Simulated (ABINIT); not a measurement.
## C: geometry relaxation (part 2 of 2)

Continued. System: C (2 atoms in the cell). Method: Kohn-Sham DFT of a periodic cell, LDA, PseudoDojo NC SR LDA v0.4.1 standard, no spin polarisation (ABINIT 10.8.3); cutoff 1115.67 eV, 10×10×10 k-mesh, fermi-dirac of 0.05 eV. The structure derives from an entry of the Crystallography Open Database.

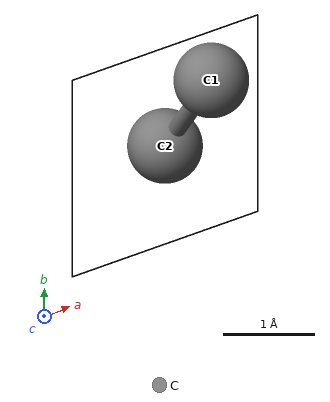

Figure 1. The geometry at step 2 of the log (ball-and-stick view of the cell of the calculation, along the c axis; atoms are numbered from 1 in the order of the input).

Log, continued:
```
--- !BeginCycle
iteration_state: {dtset: 1, itime: 3, icycle: 1, }
solver: {iscf: 7, nstep: 80, nline: 4, wfoptalg: 0, }
tolerances: {tolvrs: 1.00E-12, }
...

     iter   Etot(hartree)      deltaE(h)  residm     vres2
 ETOT  1  -12.064385166346    -1.206E+01 1.604E-07 1.775E-01
 ETOT  2  -12.064404690477    -1.952E-05 9.402E-08 7.350E-04
 ETOT  3  -12.064404748066    -5.759E-08 1.589E-08 2.568E-05
 ETOT  4  -12.064404749716    -1.650E-09 1.437E-09 1.783E-08
 ETOT  5  -12.064404749717    -9.148E-13 4.471E-11 1.453E-11
 ETOT  6  -12.064404749717     1.457E-13 3.913E-12 1.675E-14

 At SCF step    6       vres2   =  1.67E-14 < tolvrs=  1.00E-12 =>converged.

 Cartesian components of stress tensor (hartree/bohr^3)
  sigma(1 1)=  3.81461877E-06  sigma(3 2)=  0.00000000E+00
  sigma(2 2)=  3.81461877E-06  sigma(3 1)=  0.00000000E+00
  sigma(3 3)=  3.81461877E-06  sigma(2 1)=  0.00000000E+00

--- !ResultsGS
iteration_state: {dtset: 1, itime: 3, icycle: 1, }
comment   : Summary of ground state results
lattice_vectors:
- [  0.0000000,   3.3428720,   3.3428720, ]
- [  3.3428720,   0.0000000,   3.3428720, ]
- [  3.3428720,   3.3428720,   0.0000000, ]
lattice_lengths: [   4.72753,    4.72753,    4.72753, ]
lattice_angles: [ 60.000,  60.000,  60.000, ] # degrees, (23, 13, 12)
lattice_volume:   7.4711808E+01
convergence: {deltae:  1.457E-13, res2:  1.675E-14, residm:  3.913E-12, diffor: null, }
etotal    :  -1.20644047E+01
entropy   :   0.00000000E+00
fermie    :   4.87311128E-01
cartesian_stress_tensor: # hartree/bohr^3
- [  3.81461877E-06,   0.00000000E+00,   0.00000000E+00, ]
- [  0.00000000E+00,   3.81461877E-06,   0.00000000E+00, ]
- [  0.00000000E+00,   0.00000000E+00,   3.81461877E-06, ]
pressure_GPa:  -1.1223E-01
xred      :
- [  7.5000E-01,   7.5000E-01,   7.5000E-01,  C]
- [  5.0000E-01,   5.0000E-01,   5.0000E-01,  C]
cartesian_forces: # hartree/bohr
- [ -0.00000000E+00,  -0.00000000E+00,  -0.00000000E+00, ]
- [ -0.00000000E+00,  -0.00000000E+00,  -0.00000000E+00, ]
force_length_stats: {min:   0.00000000E+00, max:   0.00000000E+00, mean:   0.00000000E+00, }
...

 Integrated electronic density in atomic spheres:
 ------------------------------------------------
 Atom  Sphere_radius  Integrated_density
    1        2.00000          4.74289153
    2        2.00000          4.75741902

---OUTPUT-----------------------------------------------------------------------

 Cartesian coordinates (xcart) [bohr]
  5.01430802289669E+00  5.01430802289669E+00  5.01430802289669E+00
  3.34287201526446E+00  3.34287201526446E+00  3.34287201526446E+00
 Reduced coordinates (xred)
  7.50000000000000E-01  7.50000000000000E-01  7.50000000000000E-01
  5.00000000000000E-01  5.00000000000000E-01  5.00000000000000E-01
 Cartesian forces (fcart) [Ha/bohr]; max,rms= 0.00000E+00 0.00000E+00 (free atoms)
 -0.00000000000000E+00 -0.00000000000000E+00 -0.00000000000000E+00
 -0.00000000000000E+00 -0.00000000000000E+00 -0.00000000000000E+00
 Gradient of E wrt nuclear positions in reduced coordinates (gred)
  0.00000000000000E+00  0.00000000000000E+00  0.00000000000000E+00
  0.00000000000000E+00  0.00000000000000E+00  0.00000000000000E+00
 Scale of Primitive Cell (acell) [bohr]
  4.72753494126448E+00  4.72753494126448E+00  4.72753494126448E+00
 Real space primitive translations (rprimd) [bohr]
  0.00000000000000E+00  3.34287201526446E+00  3.34287201526446E+00
  3.34287201526446E+00  0.00000000000000E+00  3.34287201526446E+00
  3.34287201526446E+00  3.34287201526446E+00  0.00000000000000E+00
 Unitary Cell Volume (ucvol) [Bohr^3]=  7.47118076676570E+01
 Angles (23,13,12)= [degrees]
  6.00000000000000E+01  6.00000000000000E+01  6.00000000000000E+01
 Lengths [Bohr]
  4.72753494126448E+00  4.72753494126448E+00  4.72753494126448E+00
 Stress tensor in cartesian coordinates (strten) [Ha/bohr^3]
  3.81461876771197E-06  0.00000000000000E+00  0.00000000000000E+00
  0.00000000000000E+00  3.81461876771370E-06  0.00000000000000E+00
  0.00000000000000E+00  0.00000000000000E+00  3.81461876771891E-06
 Total energy (etotal) [Ha]= -1.20644047497169E+01

 Difference of energy with previous step (new-old):
           Absolute (Ha)=-4.80696E-05
           Relative     =-3.98443E-06

--- Iteration: ( 4/50) Internal Cycle: (1/1)
--------------------------------------------------------------------------------

---SELF-CONSISTENT-FIELD CONVERGENCE--------------------------------------------

--- !BeginCycle
iteration_state: {dtset: 1, itime: 4, icycle: 1, }
solver: {iscf: 7, nstep: 80, nline: 4, wfoptalg: 0, }
tolerances: {tolvrs: 1.00E-12, }
...

     iter   Etot(hartree)      deltaE(h)  residm     vres2
 ETOT  1  -12.064404771405    -1.206E+01 9.165E-10 1.178E-04
 ETOT  2  -12.064404784339    -1.293E-08 6.215E-11 4.879E-07
 ETOT  3  -12.064404784377    -3.796E-11 1.170E-11 1.703E-08
 ETOT  4  -12.064404784378    -1.171E-12 9.387E-13 1.152E-11
 ETOT  5  -12.064404784378     5.329E-14 2.976E-14 9.214E-15

 At SCF step    5       vres2   =  9.21E-15 < tolvrs=  1.00E-12 =>converged.

 Cartesian components of stress tensor (hartree/bohr^3)
  sigma(1 1)=  5.80314807E-08  sigma(3 2)=  0.00000000E+00
  sigma(2 2)=  5.80314807E-08  sigma(3 1)=  0.00000000E+00
  sigma(3 3)=  5.80314807E-08  sigma(2 1)=  0.00000000E+00

--- !ResultsGS
iteration_state: {dtset: 1, itime: 4, icycle: 1, }
comment   : Summary of ground state results
lattice_vectors:
- [  0.0000000,   3.3426059,   3.3426059, ]
- [  3.3426059,   0.0000000,   3.3426059, ]
- [  3.3426059,   3.3426059,   0.0000000, ]
lattice_lengths: [   4.72716,    4.72716,    4.72716, ]
lattice_angles: [ 60.000,  60.000,  60.000, ] # degrees, (23, 13, 12)
lattice_volume:   7.4693969E+01
convergence: {deltae:  5.329E-14, res2:  9.214E-15, residm:  2.976E-14, diffor: null, }
etotal    :  -1.20644048E+01
entropy   :   0.00000000E+00
fermie    :   4.87484020E-01
cartesian_stress_tensor: # hartree/bohr^3
- [  5.80314807E-08,   0.00000000E+00,   0.00000000E+00, ]
- [  0.00000000E+00,   5.80314807E-08,   0.00000000E+00, ]
- [  0.00000000E+00,   0.00000000E+00,   5.80314807E-08, ]
pressure_GPa:  -1.7073E-03
xred      :
- [  7.5000E-01,   7.5000E-01,   7.5000E-01,  C]
- [  5.0000E-01,   5.0000E-01,   5.0000E-01,  C]
cartesian_forces: # hartree/bohr
- [ -0.00000000E+00,  -0.00000000E+00,  -0.00000000E+00, ]
- [ -0.00000000E+00,  -0.00000000E+00,  -0.00000000E+00, ]
force_length_stats: {min:   0.00000000E+00, max:   0.00000000E+00, mean:   0.00000000E+00, }
...

 Integrated electronic density in atomic spheres:
 ------------------------------------------------
 Atom  Sphere_radius  Integrated_density
    1        2.00000          4.74286152
    2        2.00000          4.75738758

---OUTPUT-----------------------------------------------------------------------

 Cartesian coordinates (xcart) [bohr]
  5.01390890654593E+00  5.01390890654593E+00  5.01390890654593E+00
  3.34260593769729E+00  3.34260593769729E+00  3.34260593769729E+00
 Reduced coordinates (xred)
  7.50000000000000E-01  7.50000000000000E-01  7.50000000000000E-01
  5.00000000000000E-01  5.00000000000000E-01  5.00000000000000E-01
 Cartesian forces (fcart) [Ha/bohr]; max,rms= 0.00000E+00 0.00000E+00 (free atoms)
 -0.00000000000000E+00 -0.00000000000000E+00 -0.00000000000000E+00
 -0.00000000000000E+00 -0.00000000000000E+00 -0.00000000000000E+00
 Gradient of E wrt nuclear positions in reduced coordinates (gred)
  0.00000000000000E+00  0.00000000000000E+00  0.00000000000000E+00
  0.00000000000000E+00  0.00000000000000E+00  0.00000000000000E+00
 Scale of Primitive Cell (acell) [bohr]
  4.72715865076034E+00  4.72715865076034E+00  4.72715865076034E+00
 Real space primitive translations (rprimd) [bohr]
  0.00000000000000E+00  3.34260593769729E+00  3.34260593769729E+00
  3.34260593769729E+00  0.00000000000000E+00  3.34260593769729E+00
  3.34260593769729E+00  3.34260593769729E+00  0.00000000000000E+00
 Unitary Cell Volume (ucvol) [Bohr^3]=  7.46939689167105E+01
 Angles (23,13,12)= [degrees]
  6.00000000000000E+01  6.00000000000000E+01  6.00000000000000E+01
 Lengths [Bohr]
  4.72715865076034E+00  4.72715865076034E+00  4.72715865076034E+00
 Stress tensor in cartesian coordinates (strten) [Ha/bohr^3]
  5.80314807423210E-08  0.00000000000000E+00  0.00000000000000E+00
  0.00000000000000E+00  5.80314807440557E-08  0.00000000000000E+00
  0.00000000000000E+00  0.00000000000000E+00  5.80314807423210E-08
 Total energy (etotal) [Ha]= -1.20644047843777E+01

 Difference of energy with previous step (new-old):
           Absolute (Ha)=-3.46609E-08
           Relative     =-2.87298E-09

 At Broyd/MD step   4, gradients are converged :
  max grad (force/stress) = 5.8031E-06 < tolmxf= 2.0000E-05 ha/bohr (free atoms)

================================================================================

 ----iterations are completed or convergence reached----

 Mean square residual over all n,k,spin=   25.336E-17; max=  29.758E-15
 reduced coordinates (array xred) for    2 atoms
       0.750000000000      0.750000000000      0.750000000000
       0.500000000000      0.500000000000      0.500000000000
 rms dE/dt=  0.0000E+00; max dE/dt=  0.0000E+00; dE/dt below (all hartree)
    1       0.000000000000      0.000000000000      0.000000000000
    2       0.000000000000      0.000000000000      0.000000000000

 cartesian coordinates (angstrom) at end:
    1      2.65324632908769     2.65324632908769     2.65324632908769
    2      1.76883088605846     1.76883088605846     1.76883088605846

 cartesian forces (hartree/bohr) at end:
    1     -0.00000000000000    -0.00000000000000    -0.00000000000000
    2     -0.00000000000000    -0.00000000000000    -0.00000000000000
 frms,max,avg= 0.0000000E+00 0.0000000E+00   0.000E+00  0.000E+00  0.000E+00 h/b

 cartesian forces (eV/Angstrom) at end:
    1     -0.00000000000000    -0.00000000000000    -0.00000000000000
    2     -0.00000000000000    -0.00000000000000    -0.00000000000000
 frms,max,avg= 0.0000000E+00 0.0000000E+00   0.000E+00  0.000E+00  0.000E+00 e/A
 length scales=  4.727158650760  4.727158650760  4.727158650760 bohr
              =  2.501504628608  2.501504628608  2.501504628608 angstroms
 Fermi (or HOMO) energy (hartree) =   0.48748   Average Vxc (hartree)=  -0.50868
 Eigenvalues (hartree) for nkpt=  47  k points:
 kpt#   1, nband=  8, wtk=  0.00100, kpt=  0.0000  0.0000  0.0000 (reduced coord)
  -0.41430    0.38242    0.38242    0.38242    0.58930    0.58930    0.58930    0.89987
      occupation numbers for kpt#   1
   2.00000    2.00000    2.00000    2.00000    0.00000    0.00000    0.00000    0.00000
 prteigrs : prtvol=0 or 1, do not print more k-points.

--- !EnergyTerms
iteration_state     : {dtset: 1, itime: 4, icycle: 1, }
comment             : Components of total free energy in Hartree
kinetic             :  8.60611276647484E+00
hartree             :  9.44647287820858E-01
xc                  : -4.35417759925827E+00
Ewald energy        : -1.28924513258127E+01
psp_core            :  9.32022779717344E-01
local_psp           : -4.63143738392772E+00
non_local_psp       : -6.69121309392127E-01
internal            : -1.20644047843777E+01
'-kT*entropy'       : -8.00227579396594E-17
total_energy        : -1.20644047843777E+01
total_energy_eV     : -3.28289178415564E+02
band_energy         :  3.91226482623105E-01
...

 Cartesian components of stress tensor (hartree/bohr^3)
  sigma(1 1)=  5.80314807E-08  sigma(3 2)=  0.00000000E+00
  sigma(2 2)=  5.80314807E-08  sigma(3 1)=  0.00000000E+00
  sigma(3 3)=  5.80314807E-08  sigma(2 1)=  0.00000000E+00

-Cartesian components of stress tensor (GPa)         [Pressure= -1.7073E-03 GPa]
- sigma(1 1)=  1.70734511E-03  sigma(3 2)=  0.00000000E+00
- sigma(2 2)=  1.70734511E-03  sigma(3 1)=  0.00000000E+00
- sigma(3 3)=  1.70734511E-03  sigma(2 1)=  0.00000000E+00

== END DATASET(S) ==============================================================
================================================================================

 -outvars: echo values of variables after computation  --------
            acell      4.7271586508E+00  4.7271586508E+00  4.7271586508E+00 Bohr
           etotal     -1.2064404784E+01
            fcart     -0.0000000000E+00 -0.0000000000E+00 -0.0000000000E+00
                      -0.0000000000E+00 -0.0000000000E+00 -0.0000000000E+00
            rprim      0.0000000000E+00  7.0710678119E-01  7.0710678119E-01
                       7.0710678119E-01  0.0000000000E+00  7.0710678119E-01
                       7.0710678119E-01  7.0710678119E-01  0.0000000000E+00
           strten      5.8031480742E-08  5.8031480744E-08  5.8031480742E-08
                       0.0000000000E+00  0.0000000000E+00  0.0000000000E+00
           xangst      2.6532463291E+00  2.6532463291E+00  2.6532463291E+00
                       1.7688308861E+00  1.7688308861E+00  1.7688308861E+00
             xred      7.5000000000E-01  7.5000000000E-01  7.5000000000E-01
                       5.0000000000E-01  5.0000000000E-01  5.0000000000E-01
 Calculation completed.
```

Trajectory as extended XYZ (Å, eV, eV/Å), 4 frames, from step=0 to step=3:
```
2
Lattice="0.0000 1.7834 1.7834 1.7834 0.0000 1.7834 1.7834 1.7834 0.0000" Properties=species:S:1:pos:R:3:forces:R:3 step=0 energy=-328.27965
C     2.6751    2.6751    2.6751    0.0000   0.0000   0.0000
C     1.7834    1.7834    1.7834    0.0000   0.0000   0.0000
2
Lattice="0.0000 1.7635 1.7635 1.7635 0.0000 1.7635 1.7635 1.7635 0.0000" Properties=species:S:1:pos:R:3:forces:R:3 step=1 energy=-328.28787
C     2.6453    2.6453    2.6453    0.0000   0.0000   0.0000
C     1.7635    1.7635    1.7635    0.0000   0.0000   0.0000
2
Lattice="0.0000 1.7690 1.7690 1.7690 0.0000 1.7690 1.7690 1.7690 0.0000" Properties=species:S:1:pos:R:3:forces:R:3 step=2 energy=-328.28918
C     2.6535    2.6535    2.6535    0.0000   0.0000   0.0000
C     1.7690    1.7690    1.7690    0.0000   0.0000   0.0000
2
Lattice="0.0000 1.7688 1.7688 1.7688 0.0000 1.7688 1.7688 1.7688 0.0000" Properties=species:S:1:pos:R:3:forces:R:3 step=3 energy=-328.28918
C     2.6532    2.6532    2.6532    0.0000   0.0000   0.0000
C     1.7688    1.7688    1.7688    0.0000   0.0000   0.0000
```

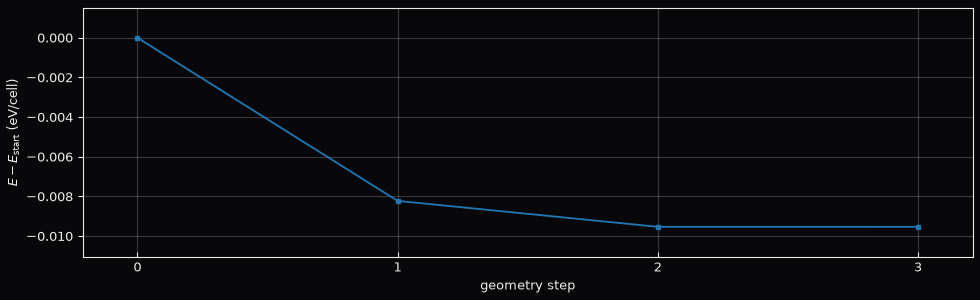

Figure 2. Progress of the relaxation, step by step (steps are counted from 0).

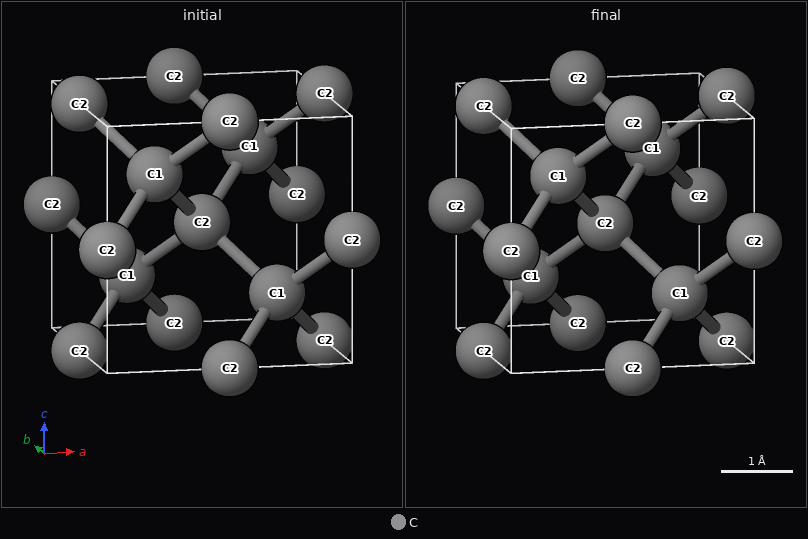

Figure 3. Before (left) and after (right) the relaxation, at one scale (ball-and-stick view of the cell 4 times as large as that of the calculation, set on its symmetry axes, seen slightly off an axis). The energy falls by 9.5 meV per cell of the calculation in 3 geometry steps. All forces vanish by symmetry, so only the cell relaxes. The atoms keep their places relative to the cell (all moves are under 0.005 Å). The volume changes by −2.4 %, with a = b = c 3.567 → 3.538 Å (−0.8 %). Among the contacts that change: C1–C2 1.544 → 1.532 Å. The space group stays Fd-3m (No. 227). (Atoms are counted from 1 in the order of the input.)

This output came from the following input.

Input:
```
pp_dirpath "./"
pseudos "C.upf"

acell 3*1.0
rprim
     0.0000000000     3.3700808789     3.3700808789
     3.3700808789     0.0000000000     3.3700808789
     3.3700808789     3.3700808789     0.0000000000
ntypat 1
znucl 6
natom 2
typat 1 1
chkprim 0
chksymtnons 0
tolsym 1.0e-6
xred
            3/4            3/4            3/4
            1/2            1/2            1/2

ecut 41.0
ecutsm 0.5

kptopt 1
ngkpt 10 10 10
nshiftk 1
shiftk 0.0 0.0 0.0

ixc 7

nband 8
occopt 3
tsmear 0.00183747

nstep 80
tolvrs 1.0e-12

iomode 3
prteig 0
prtebands 0
prtwf 0
prtden 0

ionmov 2
optcell 2
ntime 50
tolmxf 2.0e-5
dilatmx 1.08
```

Launch command:
```bash
abinit run.abi > log 2>&1
```

Summary:

| quantity | value |
| --- | --- |
| outcome | converged |
| space group (tolerance 0.01 Å) | Fd-3m (227) |
| electrons treated | 8 |
| free energy | −328.2892 eV |
| Fermi energy | 13.265 eV |
| gap on the k-point mesh | 4.24 eV |
| pressure | 0.00 GPa |
| final volume | 11.07 Å³ |
| largest force (length of the vector) at the end | under 0.001 eV/Å |
| final cell | a = 2.502 Å, b = 2.502 Å, c = 2.502 Å, α = 60.00°, β = 60.00°, γ = 60.00° |
| hardware | 1 thread of Intel Xeon @ 2.70GHz, 189 GiB of memory available, shared host |
